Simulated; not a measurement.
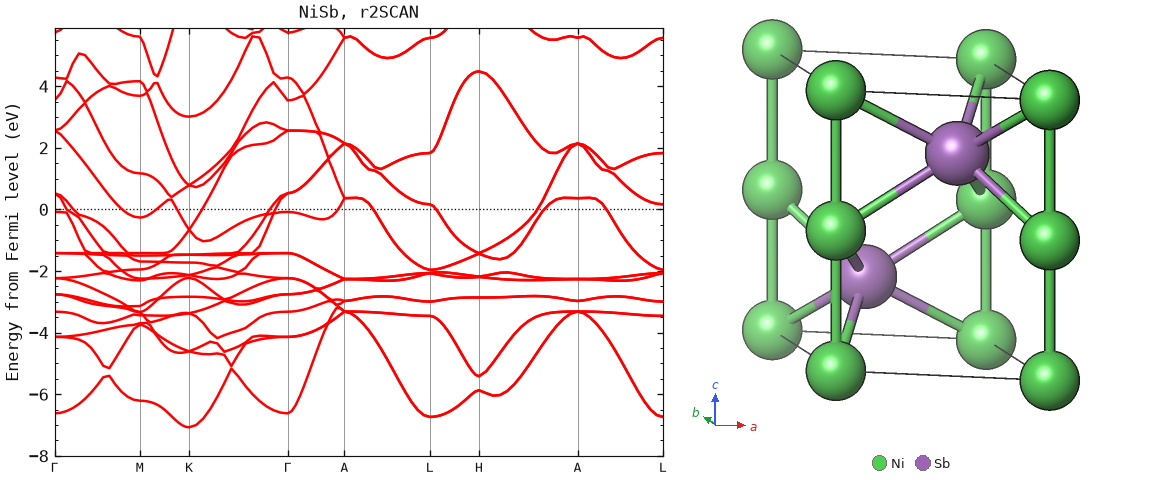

Band structure of NiSb, space group P6_3/mmc, 4 atoms in the cell, beside the structure. Method: DFT, r2SCAN, PAW with the program's default frozen-core files, scalar-relativistic, no spin polarisation, 10×10×7 k mesh, 500 eV cutoff, Fermi-Dirac smearing of 0.08 eV. Energies are counted from the Fermi level. The path runs straight from each named point to the next.

A metal: 4 bands cross the Fermi level along this path. At L the nearest levels lie 1.96 eV below and 0.17 eV above the Fermi level.

The run has no spin polarisation, so a magnetic state may lie lower.

Cost: the run behind this (4 atoms in its input) took 78 s of wall time on one thread of AMD EPYC 7R43 (Zen 3). The host was shared, and the program was a development build.
